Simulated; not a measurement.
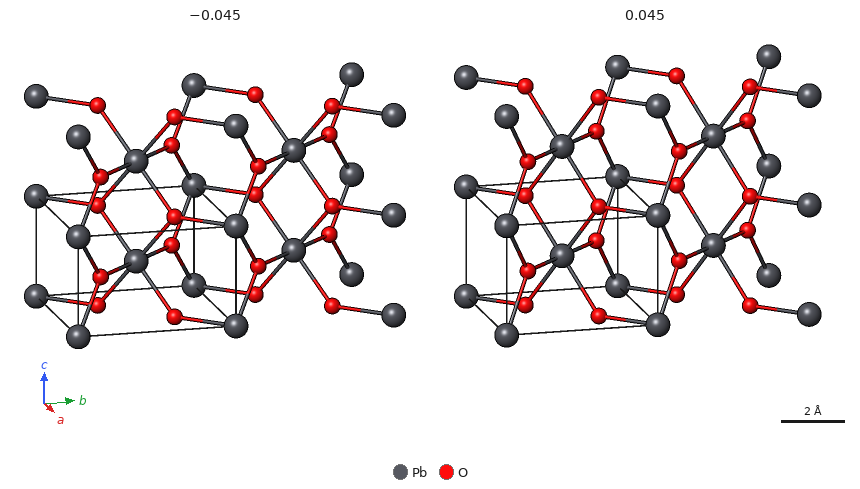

Crystalline PbO$_{2}$ (set up in P4_2/mnm), under uniaxial strain along c (a, b and atoms relaxed), with energies (extrapolated to zero smearing) counted from the relaxed crystal, which is the row at zero. The picture shows the first and the last member. Style: ball-and-stick. Shown: the cell of the calculation, repeated 1 × 2 × 2 with one cell outlined, slightly off an axis.

Computed with an electronic-structure code: DFT PBE, scalar-relativistic, plane waves, PAW. Settings: plane-wave cutoff 420 eV; k-point mesh 8 × 8 × 10; occupations gaussian; smearing width 0.1 eV; no spin polarisation; force threshold 0.008 eV/Å.

| strain | energy (meV/atom) | a (Å) | c (Å) |
| --- | --- | --- | --- |
| −0.045 | 15.70 | 5.189 | 3.288 |
| −0.03 | 6.55 | 5.153 | 3.340 |
| −0.015 | 1.52 | 5.117 | 3.392 |
| 0.0 | 0.00 | 5.081 | 3.443 |
| 0.015 | ? | ? | ? |
| 0.03 | 5.34 | 5.012 | 3.546 |
| 0.045 | 11.32 | 4.979 | 3.598 |

Fill in the missing row.

Answer. A parabola through three neighbouring rows (−0.015, 0.0, 0.03) gives, with Lagrange weights, (−0.3333)(1.52) + (1.0000)(0.00) + (0.3333)(5.34) = 1.27 meV/atom. The calculation gives 1.43 meV/atom (a = 5.047 Å, c = 3.495 Å). The estimate is 0.16 meV/atom too low. From the first member to the last: O–Pb 2.256 → 2.170 Å, O–Pb 2.168 → 2.249 Å.

The whole series:

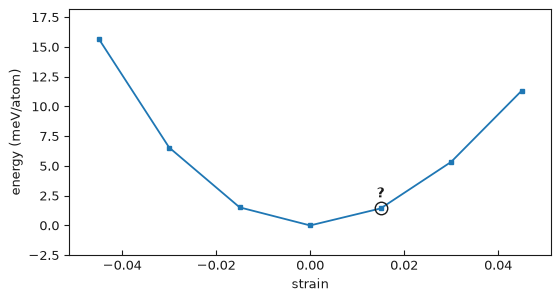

Whether another phase lies lower wasn't checked.

Wall-clock times with 6 atoms in the input, where recorded: PBE single point, 15 s; PBE cell relaxation (6 runs), 1.8 to 2.4 min each. They ran on one thread of Arm Neoverse V1. Launch command: `dft run input.yaml --threads 1 --pin off --max-ram 2560MiB --backend cpu --events-out ev --progress --plain --runs-dir out`. The times give a sense of scale, and aren't a controlled comparison. The hosts were shared, and the program was a development build.
